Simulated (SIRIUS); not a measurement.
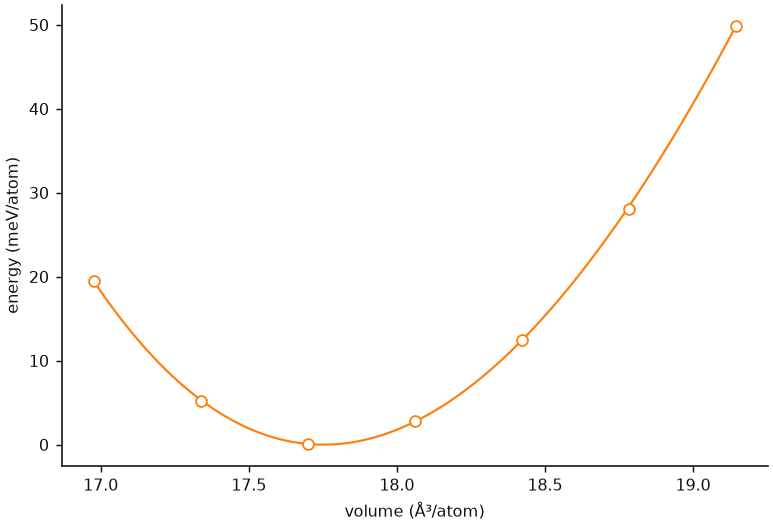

Plotted: energy against volume.

Method: all-electron LAPW DFT, no spin polarisation; energies at scaled volumes of the given cell, shape and fractions fixed, counted from the fit's minimum, third-order Birch-Murnaghan fit (SIRIUS 7.12.0). Level: PBEsol.

For which of these solids was it computed?
A. Sc, P6_3/mmc (No. 194)
B. BaO, Fm-3m (No. 225)
C. HfPd, Pm-3m (No. 221)

C, HfPd: energy from 0.11 meV/atom to 49.83 meV/atom, V0 17.75 Å³/atom, B0 169 GPa. The others give: Sc, energy from 0.27 meV/atom to 50.74 meV/atom, V0 23.69 Å³/atom, B0 57.6 GPa; BaO, energy from 0.18 meV/atom to 19.28 meV/atom, V0 20.68 Å³/atom, B0 77.7 GPa.

For Sc, limits of the calculation: shape and atomic fractions are frozen while scaling, which makes layered, chain and framework solids too stiff.

Timing: 3 timed runs behind this (PBEsol equation of state; inputs of 2 atoms) needed 4.7 to 12 min of wall time each, on one thread of Arm Neoverse V1 or Arm Neoverse V2. The hosts were shared with other jobs, which can slow a run.
